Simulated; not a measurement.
System: ZrSiO₄, space group I4_1/amd (No. 141).

Input file:
```
crystal:
  lattice:
    - [-3.3082031428, 3.3082031428, 2.9883503605]
    - [3.3082031428, -3.3082031428, 2.9883503605]
    - [3.3082031428, 3.3082031428, -2.9883503605]
  atoms:
    - { symbol: Zr, position: [0.75, 0.25, 0.5] }
    - { symbol: Zr, position: [0.0, 0.0, 0.0] }
    - { symbol: Si, position: [0.25, 0.75, 0.5] }
    - { symbol: Si, position: [0.5, 0.5, 0.0] }
    - { symbol: O, position: [0.1346132673, 0.3189713578, 0.8156419094] }
    - { symbol: O, position: [0.0689713578, 0.7533294484, 0.6843580906] }
    - { symbol: O, position: [0.5033294484, 0.3189713578, 0.1843580906] }
    - { symbol: O, position: [0.0689713578, 0.3846132673, 0.3156419094] }
    - { symbol: O, position: [0.6153867327, 0.9310286422, 0.6843580906] }
    - { symbol: O, position: [0.6810286422, 0.8653867327, 0.1843580906] }
    - { symbol: O, position: [0.2466705516, 0.9310286422, 0.3156419094] }
    - { symbol: O, position: [0.6810286422, 0.4966705516, 0.8156419094] }
kpoints:
  mp_grid: { grid: [6, 6, 6] }
hamiltonian:
  xc: pbesol
scf:
  occupations: { method: fixed }
phonons:
  method: dfpt
  dielectric: true
  qpoints: [[0, 0, 0]]
  rigid_motions: translations
```

Run as:
```bash
dft run input.yaml --threads 4 --pin off --max-ram 7372MiB --backend cpu --events-out ev --progress --plain --runs-dir out
```

Calculation: perturbation theory at the zone centre of a relaxed insulator, optical modes (intensities summed over a level), dielectric tensors and Born charges, a negative frequency is imaginary, spin-unpolarised plane waves. Level: PBEsol.

| setting | value |
| --- | --- |
| periodic directions | 3 |
| potentials | PAW |
| wave cutoff | 420 eV |
| k mesh | 6×6×6 |

Describe the result: the infrared spectrum of the zone-centre phonons.

The strongest infrared line is at 849.2 cm⁻¹, followed by 269.1 (47 % of it), 959.1 (42 % of it) and 327.4 (35 % of it).

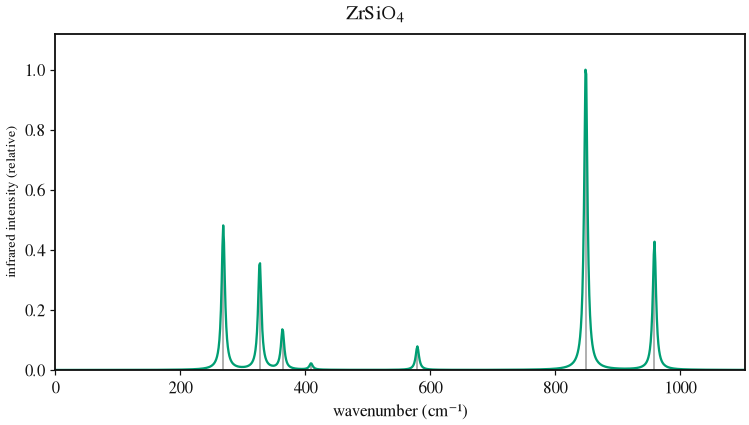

Lines are broadened by Lorentzians of 6.3 cm⁻¹ full width; the spectrum is scaled to its strongest line. These are zero-field (TO) frequencies; inactive modes don't show.

Timing: the PBEsol phonon run behind this took 5.6 min of wall time on 4 threads of Arm Neoverse V1, with a peak memory of 3.2 GiB. The host was shared with other jobs. The program was a development build.
